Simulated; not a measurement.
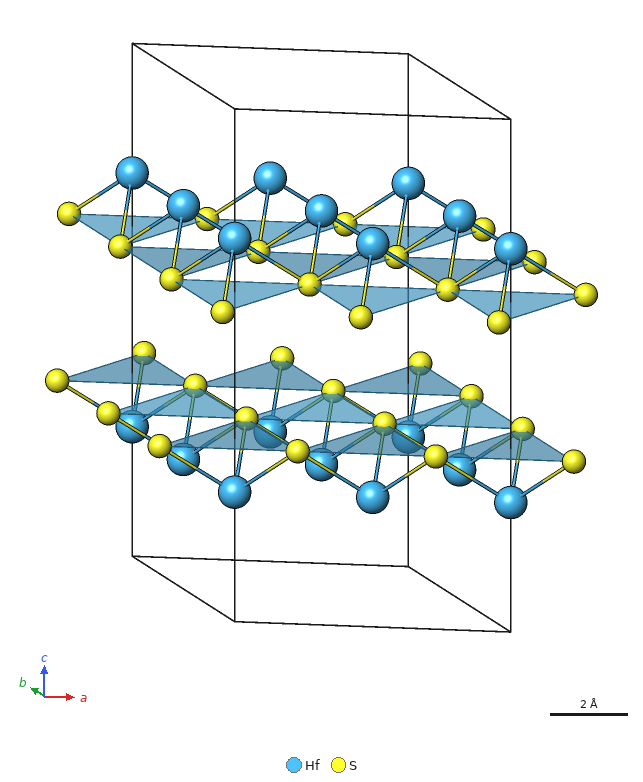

*The input geometry (polyhedral view of the 2 × 2 repeat of the cell, with the vacuum cut short, seen slightly off an axis; polyhedra are completed across the faces of the cell). An atom can appear more than once, as a periodic image.*

Run report: HfS, single-point calculation

System: HfS (slab, 4 atoms in the cell).
Method: DFT PBE, scalar-relativistic, plane waves, PAW, no spin polarisation.

The structure derives from a Materials Project entry. It belongs to a series of runs on one base structure; here: mixing beta: 0.02. Figures and captions count atoms from 1; the log counts them from 0 in places.

## Log
```
Engine: dft, x86_64-unknown-linux-gnu
Pseudopotentials: kind: paw
Pseudopotential: Hf, paw, valence charge 26, recommended cutoff 420 eV (normal), Hf.paw
Pseudopotential: S, paw, valence charge 6, recommended cutoff 420 eV (normal), S.paw
Functional definition: PBE
  parameter kappa = 0.804
  parameter beta = 0.06672455060314922
  exchange = pbe_x(kappa = kappa, mu = beta*pi^2/3)
  correlation = pbe_c(beta = beta)
Crystal: 4 atoms, lattice volume = 252.377 Å³
Basis set: ecut = 420 eV, 4837 PW (Γ), exchange–correlation on 50×50×300 points (8 copies of the dense FFT grid, shifted against one another)
Bands: 39, of which v1, the nominal top of the filled ones, is band 32 counted from 1 (31 counted from 0)
Symmetry: 6 space group operations
k-points: 12 of 81 (time reversal used)
Non-local potential: Hf, projectors of the file, l = 0: 3, l = 1: 2, l = 2: 2, l = 3: 3
Non-local potential: S, projectors of the file, l = 0: 2, l = 1: 2, l = 2: 2
PAW form: soft (Blöchl's): semilocal exchange-correlation on the pseudo side does not see the compensation charge
PAW one-centre angular grid: Hf, 590 points (default); XC on 64 Gauss nodes
PAW one-centre angular grid: S, 110 points (default); XC on 64 Gauss nodes
Initial density: superposition of atomic densities (neutral atoms: chi_scale 0, normalization atom), corrected by the library's trained network
Initial wavefunctions: pseudopotential atomic-orbital guess
Functional: x = pbe(κ = 0.804, μ = 0.2195149727645171), c = pbe(β = 0.06672455060314922)
SCF iter   1: F=—  HF=-33247.686166 eV  |F-HF|=—  |Δ(HF+E_count)|=         —  Δρ=5.80e-3  dr2=1.97e-1  ethr=1.77e-3  p=0.000 e·Å  D=1.93e-13 V/Å  ΔV_dip=-0.00 eV  dr2_dipole=1.19e-8  V_vac-E_F(+/−)=4.17/4.17 eV  ⟨swp⟩=7.2  Hψ=1806  notcnv=0
efield: sawtooth ramp at fractional position 0.9800 (placed from the atoms, in the widest stretch of the axis that holds none; the zero of the levels goes with the place), width 0.0400; the density the first Hamiltonian is built on has a dipole p = 0.000 e·Å; the dipole correction subtracts the counter field D = 1.93e-13 V/Å, which shifts the + side's vacuum level by -0.00 eV against the − side's; the planar-averaged density in the ramp window peaks in size at 1.5e-4 e/Å³
preconditioner: auto → LDOS  [insulator: Δε(μ)=0.129 eV  Ē_g=11.400 eV  σ=0.050 eV  W_gap=0.92  n_scr=56 (ndim 8)  ℏωp=16.2 eV  f_vac=0.529  D(μ)=1.06/eV (n_scr^D=6)  ε∞_Penn≈3.0  β=0.02 kept]
SCF iter   2: F=—  HF=-33247.683574 eV  |F-HF|=—  |Δ(HF+E_count)|=   2.59e-3  Δρ=5.75e-3  dr2=1.86e-1  ethr=3.08e-4  p=-0.000 e·Å  D=-6.22e-6 V/Å  ΔV_dip=0.00 eV  dr2_dipole=1.41e-8  V_vac-E_F(+/−)=4.18/4.18 eV  ⟨swp⟩=1.1  Hψ=565  notcnv=0
SCF iter   3: F=—  HF=-33247.664413 eV  |F-HF|=—  |Δ(HF+E_count)|=   1.92e-2  Δρ=3.46e-3  dr2=8.77e-2  ethr=2.90e-4  p=0.001 e·Å  D=4.23e-4 V/Å  ΔV_dip=-0.01 eV  dr2_dipole=3.23e-6  V_vac-E_F(+/−)=4.54/4.54 eV  ⟨swp⟩=2.1  Hψ=586  notcnv=0
SCF iter   4: F=—  HF=-33247.654965 eV  |F-HF|=—  |Δ(HF+E_count)|=   9.45e-3  Δρ=2.10e-3  dr2=1.78e-2  ethr=1.37e-4  p=-0.000 e·Å  D=-3.03e-5 V/Å  ΔV_dip=0.00 eV  dr2_dipole=1.08e-5  V_vac-E_F(+/−)=4.62/4.62 eV  ⟨swp⟩=2.0  Hψ=514  notcnv=0  defer=1
SCF iter   5: F=—  HF=-33247.652050 eV  |F-HF|=—  |Δ(HF+E_count)|=   2.92e-3  Δρ=5.21e-4  dr2=1.08e-3  ethr=2.78e-5  p=0.000 e·Å  D=4.02e-5 V/Å  ΔV_dip=-0.00 eV  dr2_dipole=6.67e-6  V_vac-E_F(+/−)=4.56/4.56 eV  ⟨swp⟩=2.0  Hψ=573  notcnv=0  defer=1
SCF iter   6: F=—  HF=-33247.652066 eV  |F-HF|=—  |Δ(HF+E_count)|=   1.63e-5  Δρ=2.02e-4  dr2=1.39e-4  ethr=1.69e-6  p=-0.000 e·Å  D=-5.61e-5 V/Å  ΔV_dip=0.00 eV  dr2_dipole=2.50e-7  V_vac-E_F(+/−)=4.57/4.57 eV  ⟨swp⟩=2.0  Hψ=738  notcnv=0  defer=1
SCF iter   7: F=—  HF=-33247.652067 eV  |F-HF|=—  |Δ(HF+E_count)|=   6.19e-7  Δρ=7.77e-5  dr2=2.96e-5  ethr=2.17e-7  p=0.000 e·Å  D=7.35e-6 V/Å  ΔV_dip=-0.00 eV  dr2_dipole=4.18e-8  V_vac-E_F(+/−)=4.58/4.58 eV  ⟨swp⟩=2.0  Hψ=837  notcnv=0  defer=1
SCF iter   8: F=—  HF=-33247.652004 eV  |F-HF|=—  |Δ(HF+E_count)|=   6.30e-5  Δρ=2.89e-5  dr2=1.89e-6  ethr=4.63e-8  p=-0.000 e·Å  D=-1.92e-6 V/Å  ΔV_dip=0.00 eV  dr2_dipole=3.75e-8  V_vac-E_F(+/−)=4.57/4.57 eV  ⟨swp⟩=2.2  Hψ=828  notcnv=0  defer=16
SCF iter   9: F=—  HF=-33247.652006 eV  |F-HF|=—  |Δ(HF+E_count)|=   2.79e-6  Δρ=8.03e-6  dr2=2.45e-7  ethr=2.96e-9  p=-0.000 e·Å  D=-3.46e-6 V/Å  ΔV_dip=0.00 eV  dr2_dipole=1.45e-9  V_vac-E_F(+/−)=4.57/4.57 eV  ⟨swp⟩=2.1  Hψ=816  notcnv=0  defer=16
SCF iter  10: F=-33247.652007 eV  HF=-33247.652007 eV  |F-HF|=1.38e-8  |Δ(HF+E_count)|=   2.44e-7  Δρ=2.01e-6  dr2=2.09e-8  ethr=1.56e-10  p=0.000 e·Å  D=2.87e-6 V/Å  ΔV_dip=-0.00 eV  dr2_dipole=6.00e-9  V_vac-E_F(+/−)=4.57/4.57 eV  ⟨swp⟩=11.2  Hψ=2040  notcnv=0
SCF 1 converged in 10 iterations: F = -33247.652007 eV  dr2 = 2.09e-8
  greatest PAW one-centre occupation: 0.998 electrons in one spin orbital (limit 2), on the Hf atom at site 0 (counted from 0), in its partial waves of l = 0
```

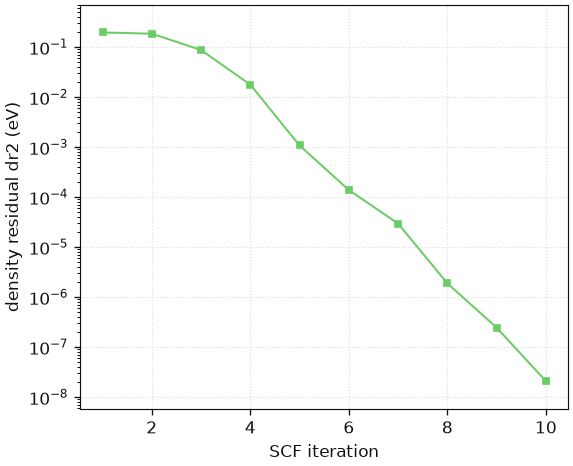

*Convergence of the self-consistent field: density residual dr2 against the SCF iteration.*

The residual falls at every step.

```
SCF converged after 10 iterations
Free energy (F): -33247.652007 eV
Harris-Foulkes:  -33247.652007 eV  (|F-HF|=1.38e-8)
Internal energy: -33247.647892 eV  (E = F + TS)
E sigma→0 (E₀):  -33247.649949 eV
Entropy (-TS):   -0.004115 eV (-1.029 meV/atom)
Fermi energy:    1.743978 eV
Dipole field:    D = -0.000090 V/Å  (p = -0.000125 e·Å, saw-weighted, corrected)
Work function:   Φ+ = 4.5734 eV   Φ− = 4.5714 eV
Levels:          The Fermi level and band energies are counted from a zero that moves with the ramp; work functions are not
--- Per-component energies (eV) ---
  E_band       = -993.345482
  E_kinetic    = 1043.661825
  E_local      = -44976.434735  (includes V_loc(G=0)·N_el)
  E_nonlocal   = -2433.395941
  E_hartree    = 21612.141959
  E_xc         = -786.202723
  E_vxc        = -696.368528  (∫ρ·V_xc dr)
  E_paw        = -15051.665769  (= ΣΔE_a)
  E_vpaw       = 2844.910040  (= ΣTr[D̂ρ^β])
  E_aug_tail   = 0.000001  (compensation charges beyond the density's cutoff)
  E_efield     = 0.000000  (sawtooth field / dipole correction)
  E_vefield    = 0.000000  (∫n·V_field dr)
  E_ewald      = 7344.247491
  E_smearing   = -0.004115  (= −TS)
  E_closure    = -0.000000  (closes the sum)
  Σ components = -33247.652007   (vs F -33247.652007, Δ=0.00e0)
--- Forces (eV/Å), atoms counted from 1 ---
  atom   1  Hf    -0.00000000    -0.00000000     1.32240670
  atom   2  S      0.00000000    -0.00000000    -1.31252637
  atom   3  S     -0.00000000     0.00000000     1.31259391
  atom   4  Hf     0.00000000     0.00000000    -1.32243608
  max |Σ_I F_I| component: 3.82e-5 eV/Å
--- Stress (GPa, compression-positive) ---
       -3.891843       0.000000       0.000000
        0.000000      -3.891843       0.000000
        0.000000       0.000000      -2.454144
  P = ⅓ Tr σ = -3.4126 GPa (-34.126 kbar)
--- Band table (eV; the first three rows and the last of 12) ---
  k-point 0: bands = ["-61.5015", "-61.5015", "-30.2646", "-30.2645", "-29.9456", "-29.9456", "-29.9456", "-29.9456", "-11.9450", "-11.9096", "-11.4951", "-11.4937", "-11.4917", "-11.4917", "-11.4915", "-11.4915", "-11.4607", "-11.4607", "-11.4606", "-11.4606", "-11.3833", "-11.3832", "-11.3071", "-11.2961", "-3.3893", "-3.1107", "-1.2164", "-1.2164", "-1.2090", "-1.2090", "0.9097", "1.0700", "2.7572", "3.0283", "3.0283", "3.0329", "3.0329", "3.1839", "5.0392"]
  k-point 1: bands = ["-61.5009", "-61.5009", "-30.2618", "-30.2617", "-29.9636", "-29.9636", "-29.9498", "-29.9498", "-11.8840", "-11.8520", "-11.4962", "-11.4950", "-11.4927", "-11.4926", "-11.4919", "-11.4918", "-11.4597", "-11.4596", "-11.4554", "-11.4551", "-11.3855", "-11.3854", "-11.2940", "-11.2814", "-3.2194", "-2.9494", "-1.6274", "-1.6005", "-1.2266", "-1.2154", "1.1505", "1.2665", "2.6166", "2.7183", "2.9295", "3.0618", "3.0676", "3.1005", "4.8790"]
  k-point 2: bands = ["-61.4994", "-61.4993", "-30.2546", "-30.2546", "-30.0088", "-30.0088", "-29.9605", "-29.9605", "-11.7446", "-11.7233", "-11.4995", "-11.4989", "-11.4949", "-11.4948", "-11.4925", "-11.4924", "-11.4570", "-11.4569", "-11.4385", "-11.4377", "-11.3908", "-11.3907", "-11.2438", "-11.2262", "-2.8067", "-2.6208", "-2.3551", "-2.2118", "-1.2742", "-1.2558", "1.3389", "1.3777", "2.1946", "2.2586", "2.9911", "3.0746", "3.3057", "3.3098", "5.1483"]
  k-point 11: bands = ["-61.4956", "-61.4956", "-30.2367", "-30.2366", "-30.0608", "-30.0607", "-30.0427", "-30.0427", "-11.5581", "-11.5581", "-11.5111", "-11.5110", "-11.4979", "-11.4978", "-11.4974", "-11.4973", "-11.4536", "-11.4535", "-11.4042", "-11.4041", "-11.3884", "-11.3883", "-10.9334", "-10.9333", "-2.8481", "-2.8480", "-2.5521", "-2.4795", "-1.5738", "-1.5737", "1.5283", "1.5283", "2.0915", "2.0915", "3.5156", "3.5236", "4.5154", "4.5154", "5.0412"]
```

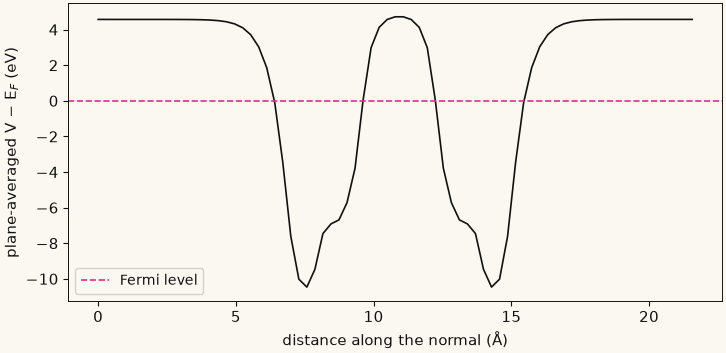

*Plane average of the electrostatic potential energy of an electron across the cell, from the Fermi level.*

The vacuum level lies 4.57 eV above the Fermi level.

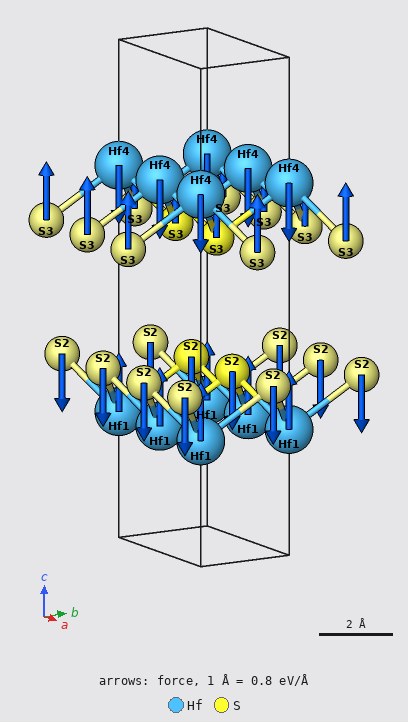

*Forces on the atoms as blue arrows (ball-and-stick view of the 2 × 1 repeat of the cell, with the vacuum cut short, seen slightly off an axis; neighbours outside the cell are drawn fainter; atoms are numbered from 1 in the order of the input).*

The largest act on Hf1, Hf4 (1.32 eV/Å); S2, S3 (1.31 eV/Å). The geometry is not a stationary point of this energy.

The run was set up as follows.

## Input file
```yaml
crystal:
  lattice:
    - [3.6514120407, 0.0, 0.0]
    - [-1.8257060203, 3.1622155869, 0.0]
    - [0.0, 0.0, 21.8573390589]
  atoms:
    - { symbol: Hf, position: [0.0, 0.0, 0.3431341747] }
    - { symbol: S, position: [0.3333333333, 0.6666666667, 0.4093276129] }
    - { symbol: S, position: [0.6666666667, 0.3333333333, 0.5906723871] }
    - { symbol: Hf, position: [0.0, 0.0, 0.6568658253] }
basis:
  ecutwfc: 420
kpoints:
  mp_grid: { grid: [9, 9, 1] }
hamiltonian:
  xc: pbe
scf:
  occupations: { method: gaussian, width: 0.05 }
  mixing: { beta: 0.02 }
  max_iter: 63
output:
  forces: true
  stress: true
  eigenvalues: true
efield:
  axis: 3
  dipole_correction: true
  ramp_width: 0.04
```

Run as:
```bash
dft run input.yaml --threads 1 --pin off --max-ram 2560MiB --backend cpu --events-out ev --progress --plain --runs-dir out
```

## Results in brief

```json
{"quantity": "outcome", "value": "converged"}
{"quantity": "electrons treated", "value": "64"}
{"quantity": "free energy", "value": "−33247.6520 eV"}
{"quantity": "vacuum level above the Fermi level, top face", "value": "4.57 eV"}
{"quantity": "vacuum level above the Fermi level, bottom face", "value": "4.57 eV"}
{"quantity": "Fermi energy", "value": "1.744 eV"}
{"quantity": "gap on the k-point mesh", "value": "0.06 eV"}
{"quantity": "work function (upper face)", "value": "4.57 eV"}
{"quantity": "largest force (length of the vector)", "value": "1.322 eV/Å"}
{"quantity": "hardware", "value": "1 thread of Intel Xeon @ 2.70GHz, 189 GiB of memory available, shared host"}
{"quantity": "wall time", "value": "10 s"}
{"quantity": "peak memory", "value": "0.46 GiB"}
```

## Notes

Spin–orbit coupling is left out, which matters for Hf.
